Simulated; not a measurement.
# Geometry relaxation, with input and output: Al15SiO24 (part 1 of 4)

Al15SiO24 (defect cell, 40 atoms in the cell), computed with DFT PBEsol, scalar-relativistic, plane waves, PAW, spin-polarised.

The structure derives from a Materials Project entry. It belongs to a series of runs on one base structure; here: Si_Al, charge +0, atoms relaxed at the host's cell. Figures and captions count atoms from 1; the log counts them from 0 in places.

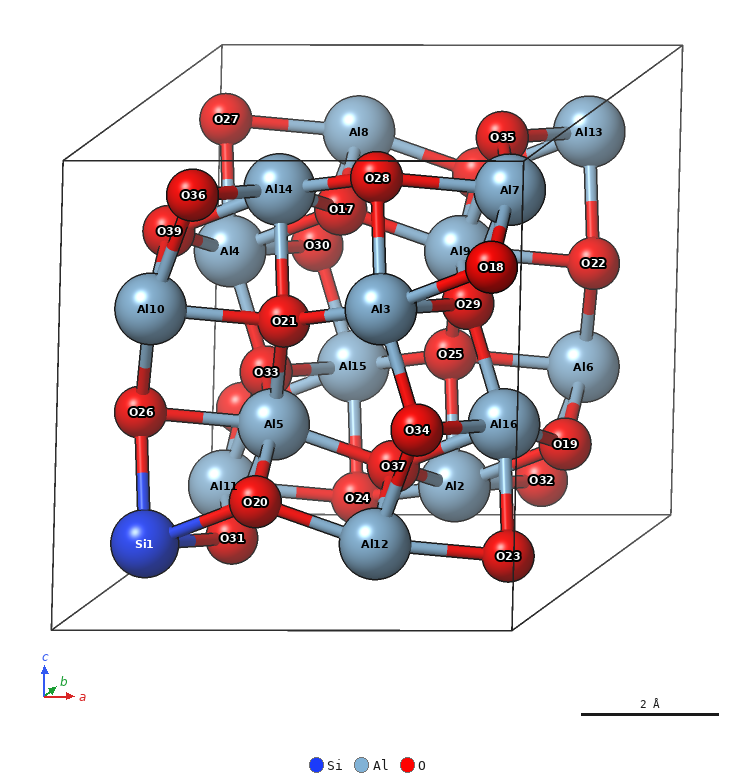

**Figure 1.** The input geometry (ball-and-stick view of the cell of the calculation, seen slightly off an axis; atoms are numbered from 1 in the order of the input). An atom can appear more than once, as a periodic image.

**Input**
```yaml
crystal:
  lattice:
    - [-4.7738611797, -2.7561900372, 4.3382851415]
    - [4.7738611797, -2.7561900372, 4.3382851415]
    - [0.0, 5.5123800743, 4.3382851415]
  atoms:
    - { symbol: Si, position: [0.1479209717, 0.1479209717, 0.1479209717], spin: 0.143 }
    - { symbol: Al, position: [0.6479209717, 0.6479209717, 0.1479209717] }
    - { symbol: Al, position: [0.6479209717, 0.1479209717, 0.6479209717] }
    - { symbol: Al, position: [0.1479209717, 0.6479209717, 0.6479209717] }
    - { symbol: Al, position: [0.3520790283, 0.3520790283, 0.3520790283] }
    - { symbol: Al, position: [0.8520790283, 0.8520790283, 0.3520790283] }
    - { symbol: Al, position: [0.8520790283, 0.3520790283, 0.8520790283] }
    - { symbol: Al, position: [0.3520790283, 0.8520790283, 0.8520790283] }
    - { symbol: Al, position: [0.6479209717, 0.6479209717, 0.6479209717] }
    - { symbol: Al, position: [0.1479209717, 0.1479209717, 0.6479209717] }
    - { symbol: Al, position: [0.1479209717, 0.6479209717, 0.1479209717] }
    - { symbol: Al, position: [0.6479209717, 0.1479209717, 0.1479209717] }
    - { symbol: Al, position: [0.8520790283, 0.8520790283, 0.8520790283] }
    - { symbol: Al, position: [0.3520790283, 0.3520790283, 0.8520790283] }
    - { symbol: Al, position: [0.3520790283, 0.8520790283, 0.3520790283] }
    - { symbol: Al, position: [0.8520790283, 0.3520790283, 0.3520790283] }
    - { symbol: O, position: [0.4029299273, 0.5970700727, 0.75] }
    - { symbol: O, position: [0.9029299273, 0.0970700727, 0.75] }
    - { symbol: O, position: [0.9029299273, 0.5970700727, 0.25] }
    - { symbol: O, position: [0.4029299273, 0.0970700727, 0.25], spin: 0.143 }
    - { symbol: O, position: [0.4029299273, 0.25, 0.5970700727] }
    - { symbol: O, position: [0.9029299273, 0.75, 0.5970700727] }
    - { symbol: O, position: [0.9029299273, 0.25, 0.0970700727], spin: 0.143 }
    - { symbol: O, position: [0.4029299273, 0.75, 0.0970700727] }
    - { symbol: O, position: [0.5970700727, 0.75, 0.4029299273] }
    - { symbol: O, position: [0.0970700727, 0.25, 0.4029299273], spin: 0.143 }
    - { symbol: O, position: [0.0970700727, 0.75, 0.9029299273] }
    - { symbol: O, position: [0.5970700727, 0.25, 0.9029299273] }
    - { symbol: O, position: [0.75, 0.4029299273, 0.5970700727] }
    - { symbol: O, position: [0.25, 0.9029299273, 0.5970700727] }
    - { symbol: O, position: [0.25, 0.4029299273, 0.0970700727], spin: 0.143 }
    - { symbol: O, position: [0.75, 0.9029299273, 0.0970700727] }
    - { symbol: O, position: [0.25, 0.5970700727, 0.4029299273] }
    - { symbol: O, position: [0.75, 0.0970700727, 0.4029299273] }
    - { symbol: O, position: [0.75, 0.5970700727, 0.9029299273] }
    - { symbol: O, position: [0.25, 0.0970700727, 0.9029299273], spin: 0.143 }
    - { symbol: O, position: [0.5970700727, 0.4029299273, 0.25] }
    - { symbol: O, position: [0.0970700727, 0.9029299273, 0.25], spin: 0.143 }
    - { symbol: O, position: [0.0970700727, 0.4029299273, 0.75] }
    - { symbol: O, position: [0.5970700727, 0.9029299273, 0.75] }
  host:
    lattice:
      - [2.3869305898, 1.3780950186, 4.3382851415]
      - [-2.3869305898, 1.3780950186, 4.3382851415]
      - [0.0, -2.7561900372, 4.3382851415]
    atoms:
      - { symbol: Al, position: [0.1479209717, 0.1479209717, 0.1479209717] }
      - { symbol: Al, position: [0.3520790283, 0.3520790283, 0.3520790283] }
      - { symbol: Al, position: [0.6479209717, 0.6479209717, 0.6479209717] }
      - { symbol: Al, position: [0.8520790283, 0.8520790283, 0.8520790283] }
      - { symbol: O, position: [0.9441401455, 0.5558598545, 0.25] }
      - { symbol: O, position: [0.4441401455, 0.75, 0.0558598545] }
      - { symbol: O, position: [0.5558598545, 0.25, 0.9441401455] }
      - { symbol: O, position: [0.25, 0.9441401455, 0.5558598545] }
      - { symbol: O, position: [0.75, 0.0558598545, 0.4441401455] }
      - { symbol: O, position: [0.0558598545, 0.4441401455, 0.75] }
basis:
  ecutwfc: 420
  xc_grid: 2
kpoints:
  mp_grid: { grid: [2, 2, 2], shift: [0.5, 0.5, 0.5] }
hamiltonian:
  xc: pbesol
scf:
  occupations: { method: gaussian, width: 0.02 }
  lower_state_search: "off"
output:
  forces: true
  stress: false
  eigenvalues: true
  populations: true
  charged_corrections:
    defect_position: [0.14792097, 0.14792097, 0.14792097]
    epsilon: [[9.717, 0.0, 0.0], [0.0, 9.717, 0.0], [0.0, 0.0, 11.8055]]
  write_density: true
  write_potential: true
  elf: true
  volumetric_format: npy
magnetization:
  spin_polarized: true
relax:
  adjacent_minimum: "off"
  f_tol: 0.03
  max_steps: 40
```

Launch command:
```bash
dft run input.yaml --threads 8 --pin off --max-ram 16384MiB --backend cpu --events-out ev --progress --plain --runs-dir out
```

**The program's output**
```
Engine: dft, aarch64-unknown-linux-gnu
Pseudopotentials: kind: paw
Pseudopotential: Si, paw, valence charge 4, recommended cutoff 420 eV (normal), Si.paw
Pseudopotential: Al, paw, valence charge 3, recommended cutoff 420 eV (normal), Al.paw
Pseudopotential: O, paw, valence charge 6, recommended cutoff 420 eV (normal), O.paw
Functional definition: PBEsol
  exchange = pbesol_x
  correlation = pbesol_c
Crystal: 40 atoms, lattice volume = 342.490 Å³
Basis set: ecut = 420 eV, 6681 PW (Γ), exchange–correlation on 96×96×96 points (8 copies of the dense FFT grid, shifted against one another)
Bands: 138, of which v1, the nominal top of the filled ones, is band 97 counted from 1 (96 counted from 0)
Symmetry: 3 space group operations
Space group: R3 (ITA 146), of the structure as read, at distance tolerance 7.0e-5 Å
Magnetic group: BNS 146.10 (UNI 1240), of the structure as read, at distance tolerance 7.0e-5 Å
k-points: 2 of 8 (time reversal used)
Non-local potential: Si, projectors of the file, l = 0: 2, l = 1: 2, l = 2: 2
Non-local potential: Al, projectors of the file, l = 0: 2, l = 1: 2, l = 2: 1
Non-local potential: O, projectors of the file, l = 0: 2, l = 1: 2, l = 2: 1
PAW form: soft (Blöchl's): semilocal exchange-correlation on the pseudo side does not see the compensation charge
PAW frozen core: Si, regenerated for the run's functional, and the local potential with it (the file was generated under x = pbe(κ = 0.804, μ = 0.2195149727645171), c = pbe(β = 0.06672455060314922))
PAW frozen core: Al, regenerated for the run's functional, and the local potential with it (the file was generated under x = pbe(κ = 0.804, μ = 0.2195149727645171), c = pbe(β = 0.06672455060314922))
PAW frozen core: O, regenerated for the run's functional, and the local potential with it (the file was generated under x = pbe(κ = 0.804, μ = 0.2195149727645171), c = pbe(β = 0.06672455060314922))
PAW one-centre angular grid: Si, 110 points (default); XC on 64 Gauss nodes
PAW one-centre angular grid: Al, 110 points (default); XC on 64 Gauss nodes
PAW one-centre angular grid: O, 110 points (default); XC on 64 Gauss nodes
Initial density: superposition of atomic densities (chi_scale 0.1, normalization cell, long waves kept (reshape's long-wave potential 0.02 eV rms))
Starting moments: Σ|m| = 1.001 μB on 7 of 40 sites
Initial wavefunctions: pseudopotential atomic-orbital guess
Functional: x = pbesol(κ = 0.804, μ = 0.12345679012345678), c = pbesol(β = 0.046)
SCF iter   1: F=—  HF=-22019.957738 eV  |F-HF|=—  |Δ(HF+E_count)|=         —  Δρ=5.86e-2 (↑5.58e-2 ↓5.86e-2)  dr2=4.36e1  dr2_m=5.66e-2  M=0.503 μB ∫|m|=0.530 μB  β_m=0.30  ethr=3.10e-3  ⟨swp⟩=6.5  Hψ=2458  notcnv=0  defer=87
preconditioner: auto → Resta (q_TF=auto, 2.480 Å⁻¹)  ε∞=3.3  [insulator: Δε(μ)=0.115 eV  Ē_g=18.192 eV  σ=0.020 eV  W_gap=0.67  n_scr=86 (ndim 8)  ℏωp=27.9 eV  f_vac=0.000  D(μ)=19.57/eV (n_scr^D=202)  ε∞_Penn≈3.3]
spin=Collinear: Resta preconditioning applied to the charge; magnetization (m = ρ↑ − ρ↓) channel mixes plain (no charge-response kernel on spin).
SCF iter   2: F=—  HF=-22009.988810 eV  |F-HF|=—  |Δ(HF+E_count)|=    9.97e0  Δρ=2.89e-2 (↑2.72e-2 ↓2.89e-2)  dr2=1.06e1  dr2_m=2.90e-2  M=0.603 μB ∫|m|=0.627 μB  β_m=0.30  ethr=3.10e-3  ⟨swp⟩=2.0  Hψ=1002  notcnv=0  defer=142
SCF iter   3: F=—  HF=-22007.302038 eV  |F-HF|=—  |Δ(HF+E_count)|=    2.69e0  Δρ=1.61e-2 (↑1.54e-2 ↓1.61e-2)  dr2=1.42e0  dr2_m=2.43e-2  M=0.863 μB ∫|m|=0.885 μB  β_m=0.30  ethr=3.10e-3  ⟨swp⟩=2.2  Hψ=867  notcnv=0  defer=148
SCF iter   4: F=—  HF=-22007.029167 eV  |F-HF|=—  |Δ(HF+E_count)|=   2.73e-1  Δρ=3.07e-3 (↑3.07e-3 ↓2.71e-3)  dr2=1.45e-2  dr2_m=2.03e-2  M=0.990 μB ∫|m|=1.009 μB  β_m=0.30  ethr=7.34e-4  ⟨swp⟩=2.0  Hψ=478  notcnv=0  defer=149
SCF iter   5: F=—  HF=-22007.046141 eV  |F-HF|=—  |Δ(HF+E_count)|=   1.70e-2  Δρ=2.43e-3 (↑2.43e-3 ↓1.98e-3)  dr2=5.87e-3  dr2_m=1.19e-2  M=1.000 μB ∫|m|=1.021 μB  β_m=0.30  ethr=7.51e-6  ⟨swp⟩=2.0  Hψ=821  notcnv=0  defer=149
SCF iter   6: F=—  HF=-22007.056362 eV  |F-HF|=—  |Δ(HF+E_count)|=   1.02e-2  Δρ=1.48e-3 (↑1.48e-3 ↓1.43e-3)  dr2=6.48e-4  dr2_m=6.41e-3  M=1.000 μB ∫|m|=1.023 μB  β_m=0.30  ethr=3.04e-6  ⟨swp⟩=2.0  Hψ=710  notcnv=0  defer=149
SCF iter   7: F=—  HF=-22007.060641 eV  |F-HF|=—  |Δ(HF+E_count)|=   4.28e-3  Δρ=1.08e-3 (↑1.08e-3 ↓1.05e-3)  dr2=1.29e-4  dr2_m=3.55e-3  M=1.000 μB ∫|m|=1.025 μB  β_m=0.30  ethr=3.36e-7  ⟨swp⟩=2.0  Hψ=818  notcnv=0  defer=149
SCF iter   8: F=—  HF=-22007.062933 eV  |F-HF|=—  |Δ(HF+E_count)|=   2.29e-3  Δρ=8.07e-4 (↑8.07e-4 ↓7.88e-4)  dr2=4.06e-5  dr2_m=1.98e-3  M=1.000 μB ∫|m|=1.026 μB  β_m=0.30  ethr=6.67e-8  ⟨swp⟩=2.5  Hψ=791  notcnv=0  defer=149
Mixer restart at iter 8: flushing history
spin-set hold released at iteration 8 (site moments contracting): the magnetisation degrees of freedom join the quasi-Newton model from the next iteration; the mixer history was flushed
SCF iter   9: F=—  HF=-22007.064199 eV  |F-HF|=—  |Δ(HF+E_count)|=   1.27e-3  Δρ=6.11e-4 (↑6.11e-4 ↓5.85e-4)  dr2=3.39e-5  dr2_m=1.11e-3  M=1.000 μB ∫|m|=1.027 μB  β_m=0.65  ethr=1.17e-8  ⟨swp⟩=24.5  Hψ=6487  notcnv=0
SCF iter  10: F=—  HF=-22007.065835 eV  |F-HF|=—  |Δ(HF+E_count)|=   1.64e-3  Δρ=6.93e-5 (↑6.93e-5 ↓4.55e-5)  dr2=1.05e-5  dr2_m=6.57e-6  M=1.000 μB ∫|m|=1.030 μB  β_m=0.69  ethr=1.17e-8  ⟨swp⟩=13.8  Hψ=4873  notcnv=0
iter 11 did not close the SCF: its close was put off for a magnetic moment that had not settled (scf_convergence_deferred on its scf_iter line)
SCF iter  11: F=-22007.065834 eV  HF=-22007.065836 eV  |F-HF|=1.65e-6  |Δ(HF+E_count)|=   1.11e-6  Δρ=3.31e-5 (↑1.72e-5 ↓3.31e-5)  dr2=2.96e-6  dr2_m=1.52e-6  M=1.000 μB ∫|m|=1.030 μB  β_m=0.75  ethr=5.42e-9  ⟨swp⟩=8.5  Hψ=3776  notcnv=0
iter 12 did not close the SCF: its close was put off for a magnetic moment that had not settled (scf_convergence_deferred on its scf_iter line)
SCF iter  12: F=-22007.065836 eV  HF=-22007.065836 eV  |F-HF|=1.05e-7  |Δ(HF+E_count)|=   2.69e-7  Δρ=9.08e-6 (↑9.08e-6 ↓4.76e-6)  dr2=2.24e-7  dr2_m=9.17e-8  M=1.000 μB ∫|m|=1.029 μB  β_m=0.78  ethr=1.53e-9  ⟨swp⟩=8.0  Hψ=3607  notcnv=0
SCF iter  13: F=-22007.065836 eV  HF=-22007.065836 eV  |F-HF|=8.96e-9  |Δ(HF+E_count)|=   1.89e-8  Δρ=1.73e-6 (↑1.73e-6 ↓1.26e-6)  dr2=1.58e-8  dr2_m=1.98e-9  M=1.000 μB ∫|m|=1.029 μB  ethr=1.16e-10  ⟨swp⟩=6.2  Hψ=3019  notcnv=0
SCF 1 converged in 13 iterations: F = -22007.065836 eV  dr2 = 1.58e-8
  greatest PAW one-centre occupation: 0.871 electrons in one spin orbital (limit 2), on the O atom at site 37 (counted from 0), in its partial waves of l = 0
relax step   1: F+E_penalty+E_count = -22007.06583624 eV  Δ(F+E_penalty+E_count) = +0.000e0 eV  max|allowed force component| = 5.633e-1 eV/Å  Δτ_max = 0.0000 Å  (13 SCF iters, dr2 threshold 2.25e-5 eV, accepted)
Initial density: handed on by an earlier stage of this run
Starting moments: Σ|m| = 1.001 μB on 7 of 40 sites; this step starts from the density that it was given
Initial wavefunctions: those handed on with the density
iter 1 solved again at ethr=2.35e-6 eV; its pass at ethr=3.10e-3 eV (dr2=4.54e-3 eV) is discarded
SCF iter   1: F=—  HF=-22007.118920 eV  |F-HF|=—  |Δ(HF+E_count)|=         —  Δρ=7.99e-4 (↑6.99e-4 ↓7.99e-4)  dr2=4.70e-3  dr2_m=4.72e-4  M=1.000 μB ∫|m|=1.031 μB  β_m=0.30  ethr=2.35e-6  ⟨swp⟩=2.0  Hψ=1544  notcnv=0  defer=147
preconditioner: auto → Resta (q_TF=auto, 2.480 Å⁻¹)  ε∞=3.6  [insulator: Δε(μ)=0.277 eV  Ē_g=17.319 eV  σ=0.020 eV  W_gap=1.00  n_scr=86 (ndim 8)  ℏωp=27.9 eV  f_vac=0.000  D(μ)=0.00/eV (n_scr^D=0)  ε∞_Penn≈3.6]
spin=Collinear: Resta preconditioning applied to the charge; magnetization (m = ρ↑ − ρ↓) channel mixes plain (no charge-response kernel on spin).
SCF iter   2: F=—  HF=-22007.118283 eV  |F-HF|=—  |Δ(HF+E_count)|=   6.38e-4  Δρ=5.77e-4 (↑5.09e-4 ↓5.77e-4)  dr2=2.59e-3  dr2_m=2.51e-4  M=1.000 μB ∫|m|=1.031 μB  β_m=0.65  ethr=2.35e-6  ⟨swp⟩=1.0  Hψ=405  notcnv=0  defer=147
SCF iter   3: F=—  HF=-22007.117598 eV  |F-HF|=—  |Δ(HF+E_count)|=   6.84e-4  Δρ=7.72e-5 (↑7.51e-5 ↓7.72e-5)  dr2=4.90e-5  dr2_m=8.88e-7  M=1.000 μB ∫|m|=1.032 μB  β_m=0.72  ethr=1.34e-6  ⟨swp⟩=2.0  Hψ=732  notcnv=0  defer=147
iter 4 did not close the SCF: its close was put off for a magnetic moment that had not settled (scf_convergence_deferred on its scf_iter line)
SCF iter   4: F=-22007.117587 eV  HF=-22007.117592 eV  |F-HF|=4.78e-6  |Δ(HF+E_count)|=   6.69e-6  Δρ=3.05e-5 (↑2.91e-5 ↓3.05e-5)  dr2=8.85e-6  dr2_m=1.31e-7  M=1.000 μB ∫|m|=1.032 μB  β_m=0.72  ethr=1.03e-8  ⟨swp⟩=19.0  Hψ=5190  notcnv=0
SCF iter   5: F=-22007.117590 eV  HF=-22007.117591 eV  |F-HF|=3.61e-7  |Δ(HF+E_count)|=   1.24e-6  Δρ=9.22e-6 (↑9.22e-6 ↓8.42e-6)  dr2=7.25e-7  dr2_m=1.20e-8  M=1.000 μB ∫|m|=1.032 μB  ethr=4.58e-9  ⟨swp⟩=8.5  Hψ=3666  notcnv=0
SCF 2 converged in 5 iterations: F = -22007.117590 eV  dr2 = 7.25e-7
relax step   2: F+E_penalty+E_count = -22007.11759019 eV  Δ(F+E_penalty+E_count) = -5.175e-2 eV  max|allowed force component| = 4.664e-1 eV/Å  Δτ_max = 0.0166 Å  (5 SCF iters, dr2 threshold 1.98e-5 eV, accepted)
[... from here on the SCF iterations and repeated set-up lines of each step are left out, up to the last step ...]
SCF 3 converged in 6 iterations: F = -22007.185087 eV  dr2 = 1.50e-6
relax step   3: F+E_penalty+E_count = -22007.18508698 eV  Δ(F+E_penalty+E_count) = -6.750e-2 eV  max|allowed force component| = 2.363e-1 eV/Å  Δτ_max = 0.0565 Å  (6 SCF iters, dr2 threshold 1.36e-5 eV, accepted)
SCF 4 converged in 5 iterations: F = -22007.195553 eV  dr2 = 1.34e-6
relax step   4: F+E_penalty+E_count = -22007.19555309 eV  Δ(F+E_penalty+E_count) = -1.047e-2 eV  max|allowed force component| = 1.886e-1 eV/Å  Δτ_max = 0.0163 Å  (5 SCF iters, dr2 threshold 1.43e-5 eV, accepted)
SCF 5 converged in 7 iterations: F = -22007.223051 eV  dr2 = 6.46e-8
relax step   5: F+E_penalty+E_count = -22007.22305148 eV  Δ(F+E_penalty+E_count) = -2.750e-2 eV  max|allowed force component| = 2.036e-1 eV/Å  Δτ_max = 0.0366 Å  (7 SCF iters, dr2 threshold 9.12e-6 eV, accepted)
SCF 6 converged in 5 iterations: F = -22007.237527 eV  dr2 = 3.19e-6
relax step   6: F+E_penalty+E_count = -22007.23752736 eV  Δ(F+E_penalty+E_count) = -1.448e-2 eV  max|allowed force component| = 1.847e-1 eV/Å  Δτ_max = 0.0222 Å  (5 SCF iters, dr2 threshold 2.64e-5 eV, accepted)
SCF 7 converged in 7 iterations: F = -22006.964335 eV  dr2 = 1.26e-6
relax step   7: F+E_penalty+E_count = -22006.96433528 eV  Δ(F+E_penalty+E_count) = +2.732e-1 eV  max|allowed force component| = 1.905e0 eV/Å  Δτ_max = 0.1803 Å  (7 SCF iters, dr2 threshold 2.81e-5 eV, rejected (line search))
SCF 8 converged in 8 iterations: F = -22007.268860 eV  dr2 = 5.79e-8
relax step   8: F+E_penalty+E_count = -22007.26886017 eV  Δ(F+E_penalty+E_count) = -3.133e-2 eV  max|allowed force component| = 3.509e-1 eV/Å  Δτ_max = 0.0773 Å  (8 SCF iters, accepted)
SCF 9 converged in 5 iterations: F = -22007.285811 eV  dr2 = 1.98e-6
relax step   9: F+E_penalty+E_count = -22007.28581093 eV  Δ(F+E_penalty+E_count) = -1.695e-2 eV  max|allowed force component| = 1.127e-1 eV/Å  Δτ_max = 0.0342 Å  (5 SCF iters, dr2 threshold 1.00e-4 eV, accepted)
SCF 10 converged in 7 iterations: F = -22007.289787 eV  dr2 = 1.50e-8
relax step  10: F+E_penalty+E_count = -22007.28978716 eV  Δ(F+E_penalty+E_count) = -3.976e-3 eV  max|allowed force component| = 2.813e-2 eV/Å  Δτ_max = 0.0157 Å  (7 SCF iters, dr2 threshold 1.31e-6 eV, accepted)
iter 1 solved again at ethr=7.85e-12 eV; its pass at ethr=3.10e-3 eV (dr2=1.52e-8 eV) is discarded
SCF iter   1: F=—  HF=-22007.289787 eV  |F-HF|=—  |Δ(HF+E_count)|=         —  Δρ=1.37e-6 (↑1.37e-6 ↓1.22e-6)  dr2=1.50e-8  dr2_m=6.14e-10  M=1.000 μB ∫|m|=1.045 μB  β_m=0.30  ethr=7.85e-12  ⟨swp⟩=1.0  Hψ=1304  notcnv=0
preconditioner: auto → Resta (q_TF=auto, 2.480 Å⁻¹)  ε∞=3.6  [insulator: Δε(μ)=0.799 eV  Ē_g=17.293 eV  σ=0.020 eV  W_gap=1.00  n_scr=86 (ndim 8)  ℏωp=27.9 eV  f_vac=0.000  D(μ)=0.00/eV (n_scr^D=0)  ε∞_Penn≈3.6]
spin=Collinear: Resta preconditioning applied to the charge; magnetization (m = ρ↑ − ρ↓) channel mixes plain (no charge-response kernel on spin).
SCF iter   2: F=-22007.289787 eV  HF=-22007.289787 eV  |F-HF|=2.33e-10  |Δ(HF+E_count)|=   1.24e-9  Δρ=8.06e-7 (↑8.06e-7 ↓7.04e-7)  dr2=5.49e-9  dr2_m=3.15e-10  M=1.000 μB ∫|m|=1.045 μB  ethr=7.79e-12  ⟨swp⟩=6.0  Hψ=2369  notcnv=0
SCF 11 converged in 2 iterations: F = -22007.289787 eV  dr2 = 5.49e-9
relax step  11: F+E_penalty+E_count = -22007.28978716 eV  Δ(F+E_penalty+E_count) = -3.944e-9 eV  max|allowed force component| = 2.814e-2 eV/Å  Δτ_max = 0.0000 Å  (2 SCF iters, accepted)
```

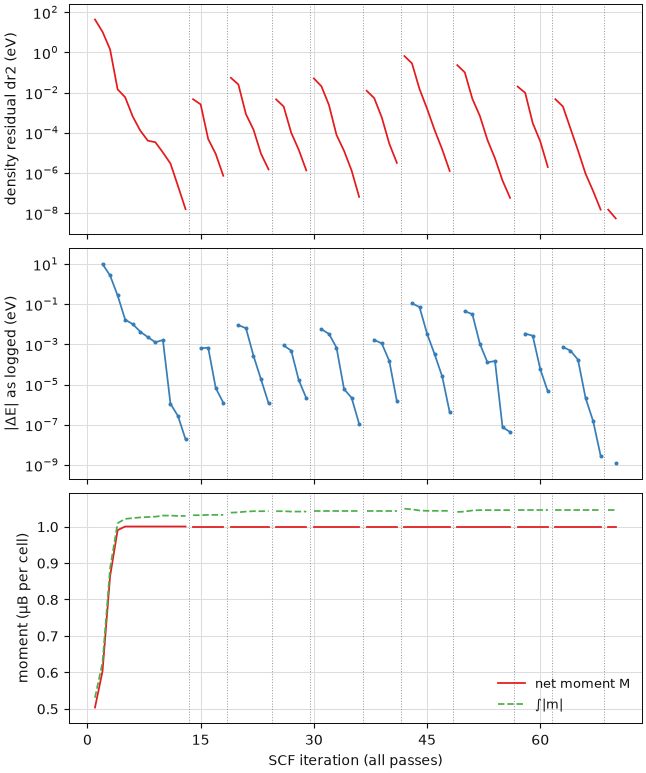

**Figure 2.** Convergence of the self-consistent field: density residual dr2, size of the energy change and magnetic moment against the SCF iteration. The dotted lines part the SCF passes of the relaxation: geometry steps, rejected trials and re-solves on a re-selected basis. The 11 passes take 2 to 13 iterations each, 70 in all. The net moment goes from 0.5 to 1.0 μB per cell.

Cost: the PBEsol relaxation behind this (40 atoms in its input) needed 1.8 min of wall time on 8 threads of Arm Neoverse N1, with a peak memory of 1.2 GiB. The machine was shared, and the program was a development build.
